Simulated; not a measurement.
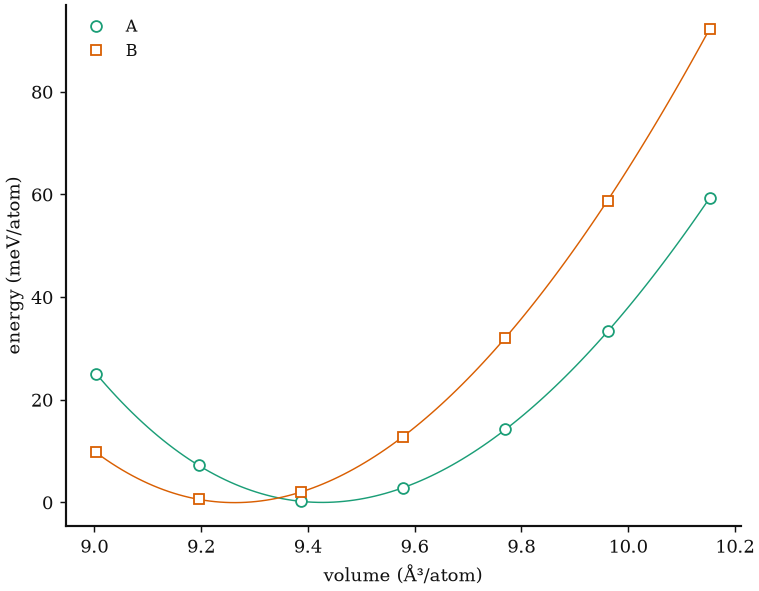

The figure compares two calculations of the energy against volume, each curve from its own zero. The first is for WN₂, space group P-6m2 (No. 187).

The cell holds 3 atoms.

Method: all-electron LAPW DFT, no spin polarisation; energies at scaled volumes of the given cell, shape and fractions fixed, counted from the fit's minimum, third-order Birch-Murnaghan fit. Level: PBEsol.

```json
{"setting": "k mesh", "value": "10×10×7"}
{"setting": "occupations", "value": "Fermi–Dirac"}
{"setting": "smearing width", "value": "0.05 eV"}
{"setting": "potentials", "value": "all electron LAPW, scalar relativistic"}
{"setting": "program settings", "value": "basis error eV/atom 0.002"}
```

In the second, the level changes from PBEsol to LDA.

### Which of A and B is the second calculation, and what did the change do?

B. The equilibrium volume falls from 9.43 to 9.26 Å³/atom (−1.8 %) and the bulk modulus rises from 389 to 408 GPa (+4.9 %).

For both, limits of the calculation: shape and atomic fractions are frozen while scaling, which makes layered, chain and framework solids too stiff.

V0 and the bulk modulus come from third-order Birch–Murnaghan fits.

Wall-clock times with 3 atoms in the input: LDA equation of state, 4.1 min; PBEsol equation of state, 4.2 min. They ran on 2 threads of AMD EPYC 7R43 (Zen 3). The times give a sense of scale, and aren't a controlled comparison. The hosts were shared, and the program was a development build.
